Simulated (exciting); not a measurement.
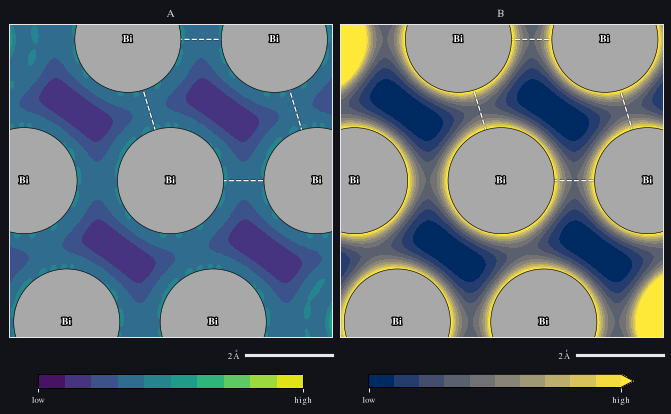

Bi: 2 fields on the (010) plane of the conventional cell, with unlabelled colour scales. Grey discs cover the atomic cores.

Space group P-1; a cell that goes back to a database of computed crystals (as listed there, or changed since), not necessarily the ambient phase.

All numbers below come from Kohn-Sham DFT of a periodic cell, PBE, all-electron LAPW+lo, shipped species files in exciting sodium.

Question: Which field does each panel show? The fields are: electron density and electron localisation function.

Answer: Panel A: electron localisation function. Panel B: electron density. From the grid: Bi–Bi (3.43 Å): ρ at the midpoint is about 0.15 e/Å³; the ELF is about 0.35 at the midpoint.

The PBE single point behind this needed 6.9 min (wall time) on one thread of Arm Neoverse V2. Launch command: `OMP_NUM_THREADS=1 exciting_smp`. The host was shared with other jobs.
